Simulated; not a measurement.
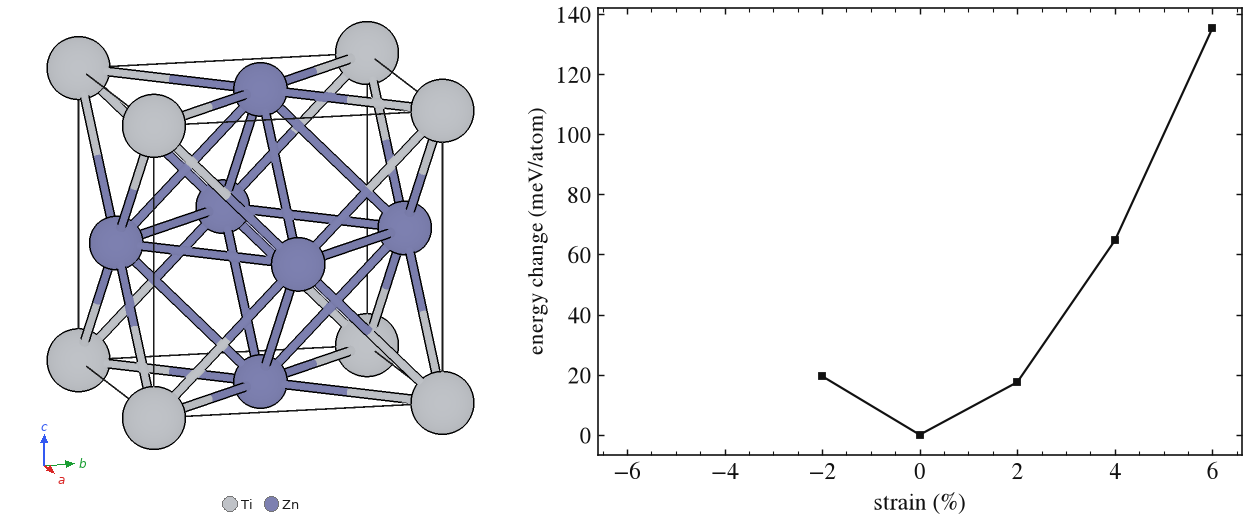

Plotted: energy change against strain for TiZn₃, space group Pm-3m (No. 221). The cell is drawn beside the plot.

Cell as given: a = 3.855 Å, b = 3.855 Å, c = 3.855 Å, α = 90.00°, β = 90.00°, γ = 90.00°; 4 atoms.

Method: energy, stress and cell of a relaxed crystal along a series of strains, atoms and what the cell freedom names relaxed within the symmetry; plane waves with PAW datasets, Γ-centred k mesh; energies extrapolated to zero smearing. Level: PBEsol, no spin polarisation.

- wave cutoff: 420 eV
- k mesh: 14×14×14
- occupations: Gaussian
- smearing width: 0.1 eV
- strain kind: isotropic
- cell freedom: cell held, all vectors scaled

The points at strain −6 % and −4 % are left out of the plot. What values does the calculation give there?

```tsv
strain (%)	energy change (meV/atom)
-6	207
-4	85
```

Caveats: no spin polarisation, a magnetic state may lie lower.

Cost: 7 timed runs behind this (PBEsol single point; inputs of 4 atoms) took 12 to 19 s of wall time each (median 15 s), on one thread of Arm Neoverse V1. The hosts were shared, and the program was a development build.
